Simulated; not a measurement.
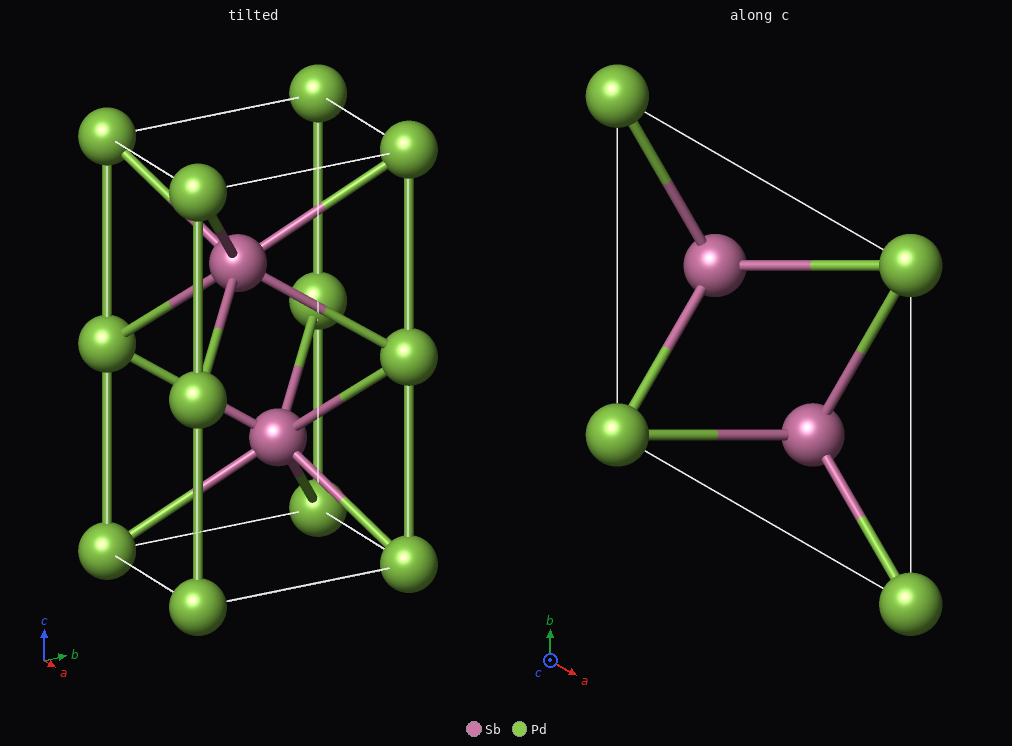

Drawn in the ball-and-stick manner and seen slightly off an axis and along the c axis. Lines trace the edges of the conventional unit cell. Cell: a = 4.09 Å, b = 4.09 Å, c = 5.57 Å, α = 90.00°, β = 90.00°, γ = 120.00°.

The initial geometry was a structure as deposited in the Crystallography Open Database. Earlier steps of the study, as a rule a relaxation of our own, may have changed the cell and positions, so they can lie some per cent off the listed ones. A calculation with the program used it as input.

Summary of the structure:

Chemical formula SbPd. It is primitive hexagonal, space group P6_3/mmc (No. 194). Prototype: nickel arsenide (NiAs) type. Counting shared atoms by their share gives 2 Sb, 2 Pd, or 4 atoms. Each Sb has six Pd at about 2.7 Å. Pd bonds to six Sb and two Pd in a distorted cubic arrangement (about 2.7 Å to Sb, 2.8 Å to Pd). The bonds build a three-dimensional framework.

The calculation: DFT PBEsol, scalar-relativistic, plane waves, PAW, with an energy cutoff of 420 eV, a 12×12×8 k-point mesh, Gaussian smearing of 0.1 eV, no spin polarisation.

Classify it as metallic or gapped, with the value.

No gap: in this calculation bands cross the Fermi level.

Predict the Bader charges.

Sb +0.47 e; Pd -0.47 e.

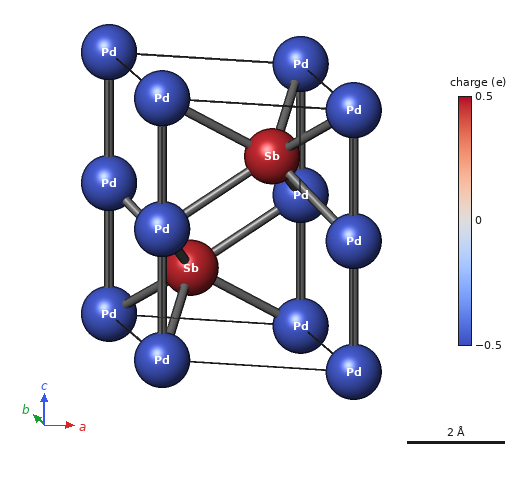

The atoms coloured by those charges. The run's cell of 4 atoms is drawn.

Does the calculation find this structure at rest?

Yes. All forces vanish to within 0.01 eV/Å. The pressure is 0.0 GPa, close to zero.

Run time: the PBEsol single point behind this (4 atoms in its input) took 75 s (wall time) on one thread of Arm Neoverse V2, with a peak memory of 0.72 GiB. Command: `dft run input.yaml --threads 1 --pin off --max-ram 2560MiB --backend cpu --events-out ev --progress --plain --runs-dir out`. The host was shared, so the time is rough. The program was a development build.
